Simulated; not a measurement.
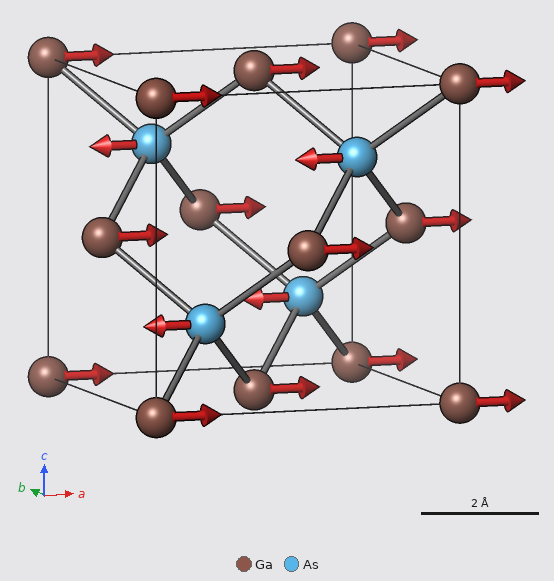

One vibrational mode of a crystal of GaAs relaxed at 9 GPa at the zone centre. The red arrows are the displacements of the atoms (eigenvector over the root of the mass), of arbitrary overall length and sign. Style: ball-and-stick. Shown: the conventional cell (4 times the calculation's cell), slightly off an axis. Lengths and directions refer to the drawn axes.

All numbers below come from an electronic-structure code, DFT PBE, scalar-relativistic, plane waves, PAW. Set-up: plane-wave cutoff 420 eV; k-point mesh 12 × 12 × 12; occupations fixed; target pressure 9 GPa; no spin polarisation.

Frequencies are those without the non-analytic (LO–TO) term.

> Give the symmetry, activity and frequency of this mode.

This is the T₂ mode (triply degenerate; one member of the set is drawn) at 289 cm⁻¹, the only optical level, infrared- and Raman-active by symmetry. The Ga sublattice moves against the As sublattice, along a; the kinetic energy is shared as Ga 52 %, As 48 %. Its infrared intensity is 7.7 (D/Å)²/amu for the set. The value is the transverse one; the longitudinal partner lies at 306 cm⁻¹.

Time and hardware: the PBE phonon run behind this took 4.5 min of wall time on one thread of Arm Neoverse V1, with a peak memory of 1.4 GiB. Launch command: `dft run input.yaml --threads 1 --pin off --max-ram 3072MiB --backend cpu --events-out ev --progress --plain --runs-dir out`. The host was shared, so the time is rough. The program was a development build.
